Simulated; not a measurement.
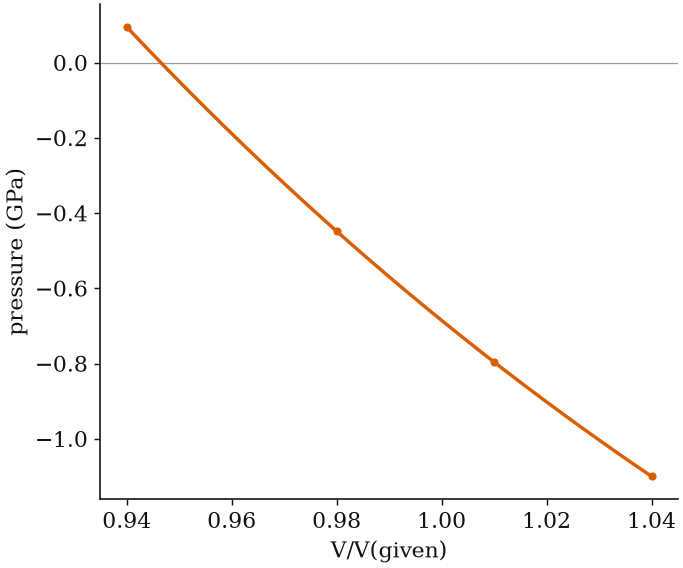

The plot gives the computed pressure against V/V(given).

How it was computed, with an electronic-structure code: periodic Kohn-Sham DFT of a crystal at fixed atoms, scaled to the stated factor times the given cell; pressure positive in compression. Level: PBEsol.

**For which of these solids was it computed?**
A. Sn, I4/mmm (No. 139), 29.5 Å³/atom
B. TaN, P-62m (No. 189), 11.3 Å³/atom
C. Li, P6_3/mmc (No. 194), 21.3 Å³/atom

C, Li: pressure from −1.100 GPa to 0.095 GPa. The others give: TaN, pressure from −20.2 GPa to 18.8 GPa; Sn, pressure from −5.013 GPa to −1.709 GPa.

For Li, limits of the calculation: PAW files made with PBE; the atomic fractions, and in a volume scan the shape, are frozen while scaling, which makes layered, chain and framework solids too stiff.

For Sn, limits of the calculation: PAW files made with PBE; field gradient without spin-orbit coupling on heavy atoms; no gap: field gradients move with the k mesh; the volumes run don't bracket the minimum of the energy, so any equilibrium value is extrapolated; the atomic fractions, and in a volume scan the shape, are frozen while scaling, which makes layered, chain and framework solids too stiff.

For TaN, limits of the calculation: PAW files made with PBE; field gradient without spin-orbit coupling on heavy atoms; no gap: field gradients move with the k mesh; no spin-orbit coupling on heavy atoms; the atomic fractions, and in a volume scan the shape, are frozen while scaling, which makes layered, chain and framework solids too stiff.

Run times: 18 timed runs behind this took 2.4 to 14 s of wall time each (median 5.7 s), on 1 to 2 threads of Arm Neoverse V1 or Arm Neoverse V2. Launch command of the longest: `dft run input.yaml --threads 1 --pin off --max-ram 3072MiB --backend cpu --events-out ev --progress --plain --runs-dir out`. The hosts were shared, and the program was a development build.
